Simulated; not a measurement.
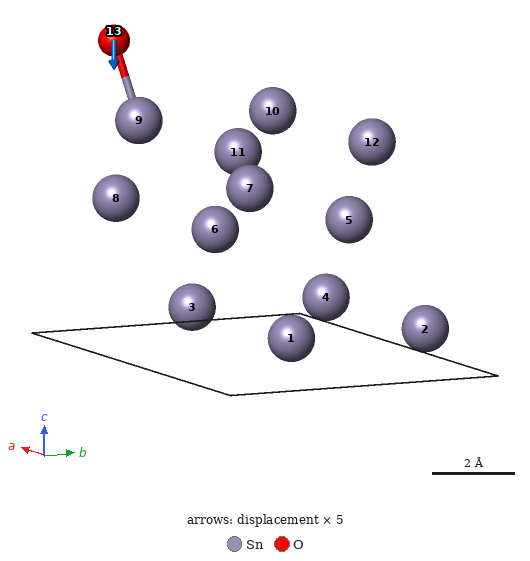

A constrained relaxation of a slab of composition Sn12O (cut from the I4/mmm phase). The starting structure is drawn; blue arrows show the displacements, magnified 5 times.

The picture is a ball-and-stick view of the cell of the calculation, outlined in the plane, without the vacuum, seen from a free direction.

Case: O over the place (1/4, 0/4) of the surface cell, its height relaxed. The slab is the (1 0 1) face of Sn with O on it. 12 atoms are held fixed.

Method: DFT PBE, scalar-relativistic, plane waves, PAW. Set-up: plane-wave cutoff 420 eV; k-point mesh 5 × 5 × 1; occupations gaussian; smearing width 0.1 eV; no spin polarisation; dipole correction; atoms relaxed in a fixed cell; force threshold 0.02 eV/Å; at most 25 steps.

Which element moves most?

Oxygen: up to 0.16 Å, against 0.00 Å for tin.

Describe the change and its energy.

O13 moves most: 0.16 Å along the normal (−c). Sn stays in place. The cell stays as it was. Some distances before and after: Sn9–O13 2.054 → 1.914 Å. The energy falls by 0.180 eV per cell of the calculation in 2 accepted moves (3 points after the start). Largest force component left free by the constraints: 2.1 eV/Å at the start, 0.014 eV/Å at the end. 1 step only repeated the SCF at the same geometry.

Limits of the set-up: the periodic images lie only 6.8 Å apart, so the values are limited by the cell's size.

The PBE relaxation behind this (13 atoms in its input) took 4.5 min of wall time on 4 threads of Intel Xeon at 2.5 GHz (Skylake/Cascade Lake), with a peak memory of 2.7 GiB. The command was `dft run input.yaml --threads 4 --pin off --max-ram 10240MiB --backend cpu --events-out ev --progress --plain --runs-dir out`. The host was shared, so the time is rough. The program was a development build.
